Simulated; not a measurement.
System: TlNiF₃, space group Pm-3m (No. 221).

The given structure:
```yaml
crystal:
  lattice:
    - [4.08736, 0.00000, 0.00000]
    - [0.00000, 4.08736, 0.00000]
    - [0.00000, 0.00000, 4.08736]
  atoms:
    - { symbol: Tl, position: [0.50000, 0.50000, 0.50000] }
    - { symbol: Ni, position: [0.00000, 0.00000, 0.00000] }
    - { symbol: F, position: [0.50000, 0.00000, 0.00000] }
    - { symbol: F, position: [0.00000, 0.50000, 0.00000] }
    - { symbol: F, position: [0.00000, 0.00000, 0.50000] }
```

Input of one of the runs behind the figure:
```
crystal:
  lattice:
    - [4.0873575233, 0.0, 0.0]
    - [0.0, 4.0873575233, 0.0]
    - [0.0, 0.0, 4.0873575233]
  atoms:
    - { symbol: Tl, position: [0.5, 0.5, 0.5] }
    - { symbol: Ni, position: [0.0, 0.0, 0.0], spin: 2.0 }
    - { symbol: F, position: [0.5, 0.0, 0.0] }
    - { symbol: F, position: [0.0, 0.5, 0.0] }
    - { symbol: F, position: [0.0, 0.0, 0.5] }
basis:
  ecutwfc: 420
kpoints:
  mp_grid: { grid: [6, 6, 6] }
hamiltonian:
  xc: pbe
  hubbard: { sites: [{ species: Ni, l: d, u_eff: 6.2 }] }
scf:
  occupations: { method: gaussian, width: 0.02 }
output:
  forces: true
  stress: true
  eigenvalues: true
  populations: true
magnetization:
  spin_polarized: true
relax:
  adjacent_minimum: "off"
  f_tol: 0.01
  max_steps: 60
  cell: { stress_tol: 0.05 }
```

Run as:
```bash
dft run input.yaml --threads 1 --pin off --max-ram 2560MiB --backend cpu --events-out ev --progress --plain --runs-dir out
```

Method: several magnetic starts of one crystal ranked with cell and atoms relaxed in each order, signs over the magnetic atoms (u up, d down), a propagation vector with a half doubling the cell with reversed moments; plane-wave DFT of a periodic cell, U on orthogonalised atomic d orbitals. Level: PBE. Hubbard U_eff: Ni 6.2 eV.

```
                setting        value
            cell charge          0 e
exact exchange fraction            0
             potentials  PAW default
            wave cutoff       420 eV
                 k mesh        6x6x6
        occupation rule     Gaussian
       occupation width      0.02 eV
```

The k mesh is that of the cell as given; doubled cells use half as many points along the doubled vectors; key: 1 = non-magnetic; 2 = ferromagnetic; 3 = antiferromagnetic doubled q=(1/2 1/2 1/2).

Predict the energy above the lowest of each magnetic start.

Among these starts the lowest is no. 3; the next, no. 2, is 8 meV/atom higher.

| magnetic start | energy above the lowest (meV/atom) | largest site moment (μB) | final order |
| --- | --- | --- | --- |
| no. 1 | 586 | 0.000 | non-magnetic |
| no. 2 | 8 | 1.794 | ferromagnetic |
| no. 3 | 0 | 1.769 | antiferromagnetic |

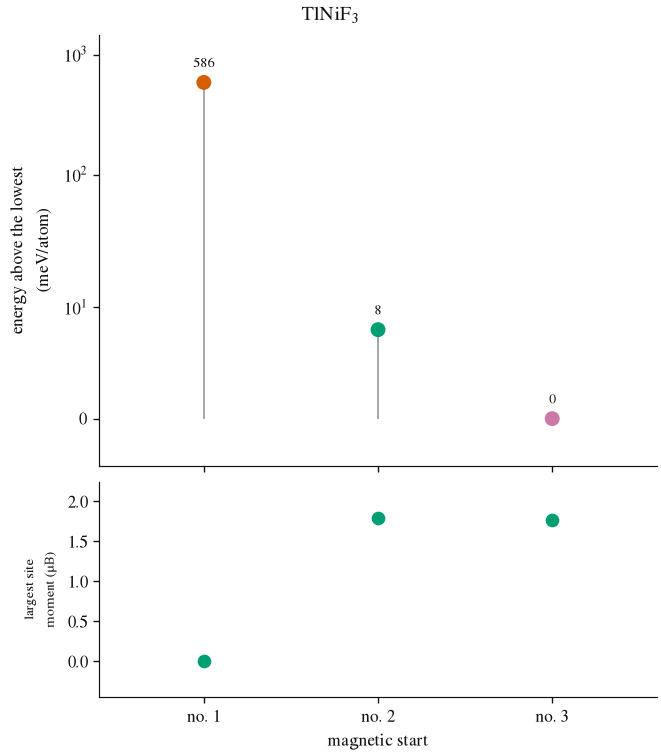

The energy axis is linear near zero and logarithmic beyond.

Note: filled bands differ between k-points; the state may not be the lowest.

Time and hardware: 3 timed runs behind this (PBE+U cell relaxation; inputs of 5 to 10 atoms) took 26 to 93 s of wall time each, on one thread of Arm Neoverse V1. The hosts were shared, and the program was a development build.
